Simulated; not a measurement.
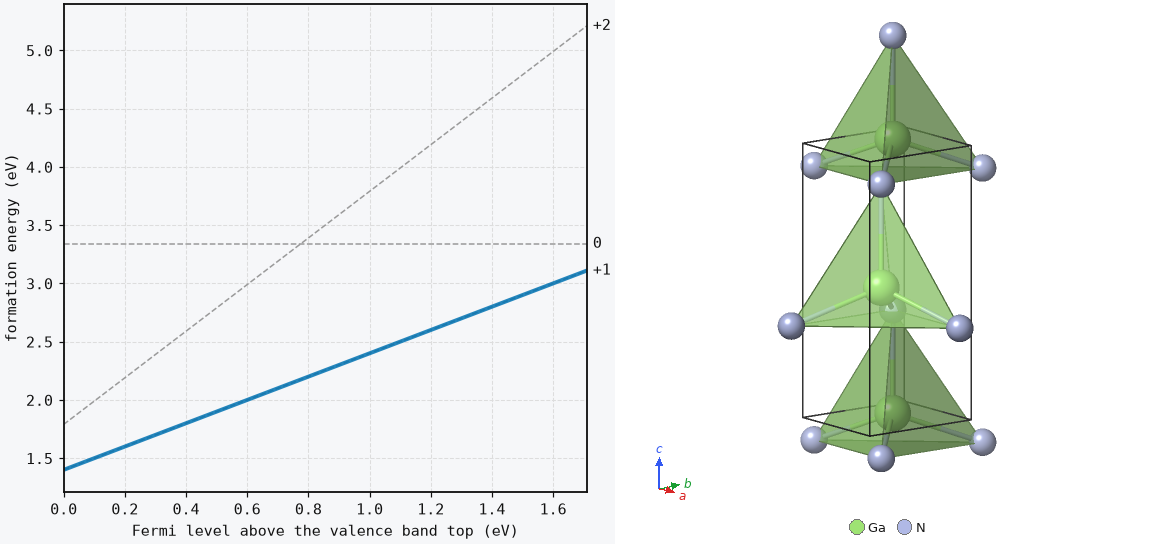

Method: charge states of a point defect in a periodic supercell, each relaxed, energies over the elements' standard states with the Fermi level at the host's valence band top, point-charge and potential alignment terms added, no band filling term, levels over that top; plane waves with PAW datasets; energies extrapolated to zero smearing. Level: PBE, allowed.

| setting | value |
| --- | --- |
| host atoms in supercell | 16 |
| wave cutoff | 420 eV |
| k mesh | 3×3×3 |
| occupations | Gaussian |
| smearing width | 0.01 eV |
| k shift | (0, 0, 0) (mesh steps) |
| start displacement | 0 Å |
| defect kind | vacancy |
| removed element | N |
| defect place | (0.6667, 0.3333, 0.8759) (fraction of the host cell vector) |
| host gap | 1.71 eV |
| static dielectric xx yy zz | (10.49, 10.49, 11.69) |

Cell as given: a = 3.218 Å, b = 3.218 Å, c = 5.243 Å, α = 90.00°, β = 90.00°, γ = 120.00°; 4 atoms.

**Figure.** Formation energy of each charge state against the Fermi level for vacancy (removed N) in GaN. The thick line follows the lowest charge state; the axis spans the host's computed gap. The cell is drawn beside the plot.

Of the charges run, +1 is the lowest at every Fermi level in the gap, so no transition level between them lies inside it. Of the charges run, the lowest is +1 at the valence band top, +1 at mid-gap and +1 at the conduction band bottom, 1.71 eV higher. With the Fermi level at mid-gap the formation energy is 2.3 eV against the elements' standard states.

Keep in mind: charged cell in a neutralising background; coarse k mesh; fractional moment from partly filled bands; narrow smearing for a metal; odd k mesh can miss points on the zone edge; potential alignment in doubt; small supercell; symmetry that the supercell leaves at the site kept.

Wall times: PBE single point (16 atoms), 3.4 s on 4 threads of Arm Neoverse V2; PBE relaxation (3 runs, 15 atoms), 5.1 to 13 s each on 4 threads of AMD EPYC 9R45 (Zen 5). Launch command: `dft run input.yaml --threads 4 --pin off --max-ram 10240MiB --backend cpu --events-out ev --progress --plain --runs-dir out`. Each time covers all that its run computed. The machines were shared with other jobs. The program was a development build.
